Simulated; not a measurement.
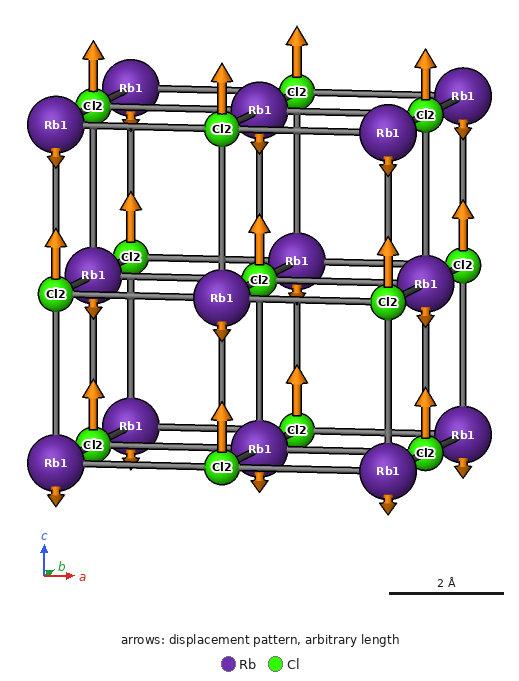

One vibrational mode of a crystal of RbCl relaxed at 6 GPa at the zone centre. The orange arrows give the relative displacements of the atoms. The picture is a ball-and-stick view of the conventional cell (4 times the calculation's cell), seen slightly off an axis. Lengths and directions refer to the drawn axes.

Level of theory: DFT LDA, scalar-relativistic, plane waves, PAW.

Input file:
```yaml
crystal:
  lattice:
    - [0.0, 3.0079028723, 3.0079028723]
    - [3.0079028723, 0.0, 3.0079028723]
    - [3.0079028723, 3.0079028723, 0.0]
  atoms:
    - { symbol: Rb, position: [0.0, 0.0, 0.0] }
    - { symbol: Cl, position: [0.5, 0.5, 0.5] }
basis:
  ecutwfc: 420
kpoints:
  mp_grid: { grid: [8, 8, 8] }
hamiltonian:
  xc: lda
scf:
  occupations: { method: fixed }
output:
  eigenvalues: true
phonons:
  method: dfpt
  dielectric: true
  rigid_motions: translations
  eigenvectors: true
```

Run as
```bash
dft run input.yaml --threads 1 --pin off --max-ram 1228MiB --backend cpu --events-out ev --progress --plain --runs-dir out
```

Frequencies are those without the non-analytic (LO–TO) term.

### Describe the mode and give its frequency.

This is the T₁u mode (triply degenerate; one member of the set is drawn) at 23.4 meV, the only optical level, infrared-active by symmetry. The Cl sublattice moves against the Rb sublattice, along c; it stretches the shortest Cl–Rb bonds (3.01 Å); the kinetic energy is shared as Cl 71 %, Rb 29 %. Its infrared intensity is 3.7 (D/Å)²/amu for the set. The value is the transverse one; the longitudinal partner lies at 231 cm⁻¹.

The LDA phonon run behind this took 19 s on one thread (processor not recorded). The program was a development build.
